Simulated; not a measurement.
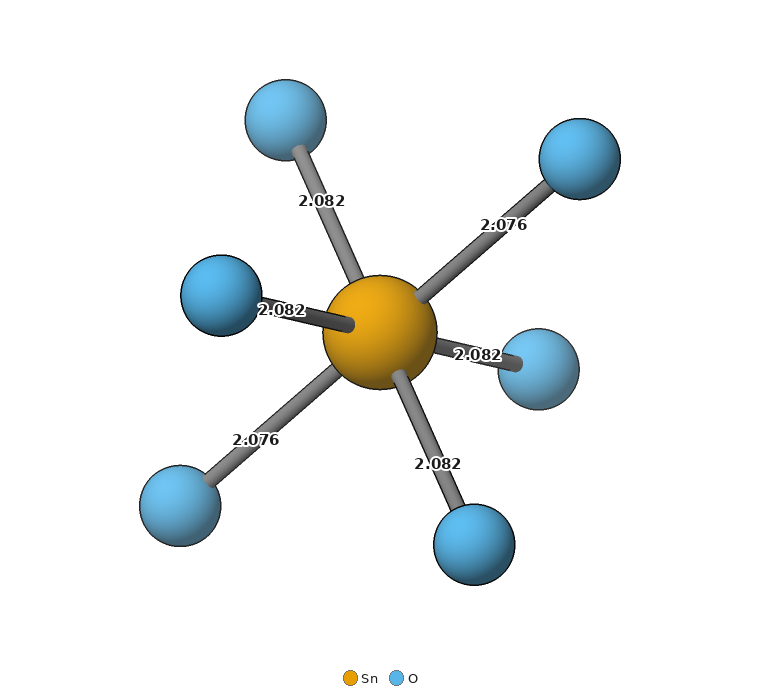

The surroundings of site Sn1 (at 0.000, 0.000, 0.000) in SnO₂ (P4_2/mnm, No. 136), with bond lengths in Å.

Source of the atomic positions: the geometry relaxed with the program, DFT PBE+D3(BJ), scalar-relativistic, plane waves, PAW.

```xyz
6
Lattice="4.7937 0.0000 0.0000 0.0000 4.7937 0.0000 0.0000 0.0000 3.2299" Properties=species:S:1:pos:R:3 pbc="T T T"
Sn    0.0000    0.0000    0.0000
Sn    2.3969    2.3969    1.6150
O     1.4679    1.4679    0.0000
O     0.9290    3.8648    1.6150
O     3.3258    3.3258    0.0000
O     3.8648    0.9290    1.6150
```

Bond valence s = exp((R0 − d)/b), R0 fitted to published crystal structures with b = 0.37 Å; R0 in Å: Sn4+–O 1.887.

Calculate the bond-valence sum of Sn1 from the bonds drawn.

Answer. 2 × 0.600 + 4 × 0.590 = 3.56 v.u., against a formal valence of 4: underbonded (bonds long for this ion) by 0.44.

And over the whole structure?

Answer.
```csv
site,"x, y, z",formal valence,bond-valence sum,difference
Sn1,"0.000, 0.000, 0.000",+4,3.63,-0.37
O1,"0.306, 0.306, 0.000",−2,1.82,-0.18
```

These sums include all anions within 5 Å. The global instability index (root mean square of the differences over all atoms) is 0.26 v.u.: above 0.2, which by the usual rule of thumb marks a strained structure, or a parameter that doesn't suit the bond. Cells relaxed with PBE tend to have slightly long bonds, which would lower such sums; a cell held at other lengths needn't follow.

The PBE+D3(BJ) cell relaxation behind this (6 atoms in its input) took 33 s of wall time on one thread of Intel Xeon Platinum 8488C (Sapphire Rapids). Launch command: `dft run input.yaml --threads 1 --pin off --max-ram 2560MiB --backend cpu --events-out ev --progress --plain --runs-dir out`. The host was shared, and the program was a development build.
